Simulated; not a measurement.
```xyz
12
Lattice="4.9198 0.0000 0.0000 0.0000 4.4770 0.0000 0.0000 0.0000 6.1509" Properties=species:S:1:pos:R:3 pbc="T T T"
O     0.0000    3.1752    3.7667
O     2.4599    0.9367    3.7667
O     0.0000    1.3018    2.3842
O     2.4599    3.5403    2.3842
O     0.0000    3.5403    0.6912
O     2.4599    1.3018    0.6912
O     0.0000    0.9367    5.4596
O     2.4599    3.1752    5.4596
C     0.0000    2.2385    3.0754
C     2.4599    0.0000    3.0754
C     0.0000    0.0000    0.0000
C     2.4599    2.2385    0.0000
```

Space group Cmce; a cell that goes back to a database of computed crystals (as listed there, or changed since), not necessarily the ambient phase; computed pressure about 5 GPa in this cell.

Computed with Kohn-Sham DFT of a periodic cell, PBEsol, built-in PAW.

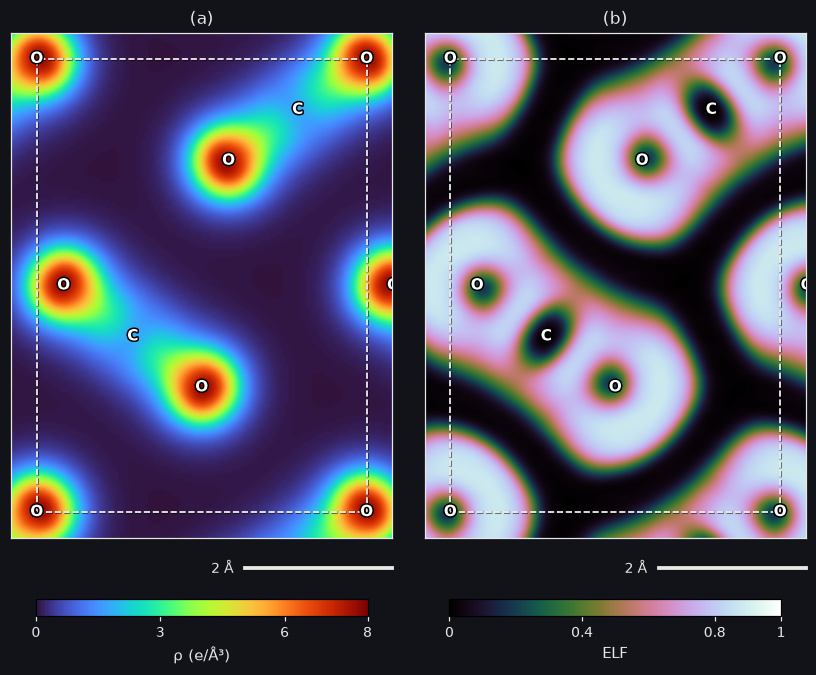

CO2. (a) valence pseudo-density; (b) electron localisation function on the (100) plane of the conventional cell.

The density is the valence pseudo-density of a PAW calculation; it isn't the true density close to the nuclei.

**What does the map show?**

Atoms in the plane: O and C.
C–O (1.16 Å): ρ at the midpoint is about 3.6 e/Å³; the ELF peaks at about 0.80 between the atoms (inside overlapping PAW spheres, so only a guide): a short, multiple covalent bond.
Between the atoms the lowest density in this plane is 0.03 e/Å³.

**Metal or insulator at this level of theory?**

It is gapped, with a Kohn–Sham gap of 6.4 eV on the k-point mesh (the band edges may lie off the mesh, which would make the gap smaller).

Time and hardware: the PBEsol cell relaxation behind this (6 atoms in its input) needed 31 s of wall time on 2 threads of Intel Xeon Platinum 8259CL (Skylake/Cascade Lake), with a peak memory of 0.47 GiB. Launch command: `dft run input.yaml --threads 2 --pin off --max-ram 5632MiB --backend cpu --events-out ev --progress --plain --runs-dir out`. The host was shared with other jobs. The program was a development build.
